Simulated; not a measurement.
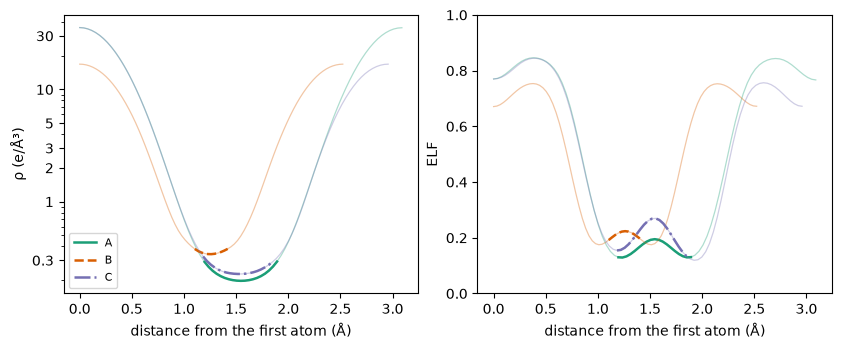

Figure. HfV2. Valence pseudo-density and electron localisation function along straight lines between neighbouring atoms. Thin, pale parts lie inside the atomic spheres.

Space group Fd-3m; computed without spin polarisation.

Computed with DFT LDA, scalar-relativistic, plane waves, PAW.

Core electrons are frozen (PAW), and the valence fields are smoothed inside the atomic spheres.

Which curve belongs to which contact (Hf–Hf, Hf–V and V–V)? The first atom named is at distance zero.

Curve A: Hf–Hf (3.09 Å): ρ at the midpoint is about 0.2 e/Å³; the ELF is about 0.20 at the midpoint (no shared electron pair shows on this line). Curve B: V–V (2.52 Å): the density is about 0.34 e/Å³ at the midpoint; the ELF is about 0.20 at the midpoint: no shared electron pair shows on this line. Curve C: Hf–V (2.96 Å): the density is about 0.23 e/Å³ at the midpoint; the ELF is about 0.25 at the midpoint; no shared electron pair shows on this line.

Timing: the LDA cell relaxation behind this (6 atoms in its input) took 26 s (wall time) on 2 threads of Arm Neoverse V2, with a peak memory of 0.49 GiB. The host was shared, so the time is rough. The program was a development build.
